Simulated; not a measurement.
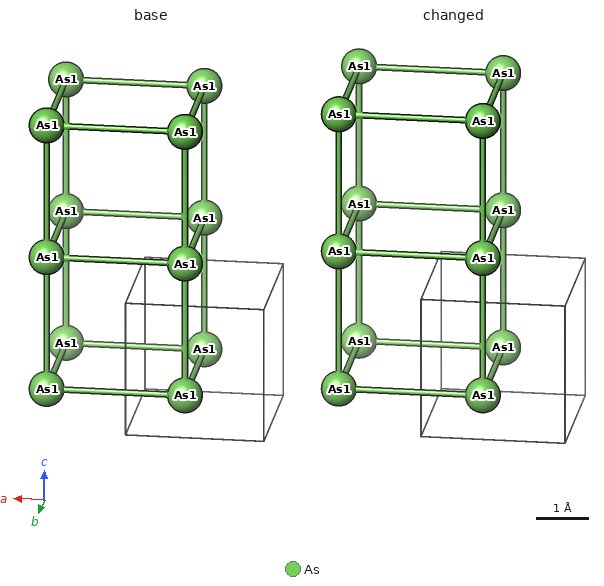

Left: a symmetric starting cell of As. Right: the same structure after one change, at the same scale. Style: ball-and-stick. Shown: the cell of the calculation, repeated 2 × 2 × 3 with one cell outlined, from a free direction.

The calculation used an electronic-structure code, DFT PBE, scalar-relativistic, plane waves, PAW. Set-up: plane-wave cutoff 420 eV; k-point mesh 16 × 16 × 16; occupations gaussian; smearing width 0.1 eV; no spin polarisation.

> Which change leads from the left to the right?

All lengths are scaled by +4.1 % (volume +13.0 %), the atoms keeping their fractional coordinates. No relaxation follows. The starting cell wasn't computed here and needn't be at equilibrium, so the pressure needn't be due to the change alone.

> What does the change do?

The pressure is −6.0 GPa (not all of it need come from the change, since the unchanged cell can be under pressure at this level too). All forces vanish by symmetry. Some distances before and after: As–As 2.704 → 2.816 Å. The space group stays Pm-3m (No. 221).

Cost: the PBE single point behind this took 4.6 s of wall time on one thread (processor not recorded). The program was a development build.
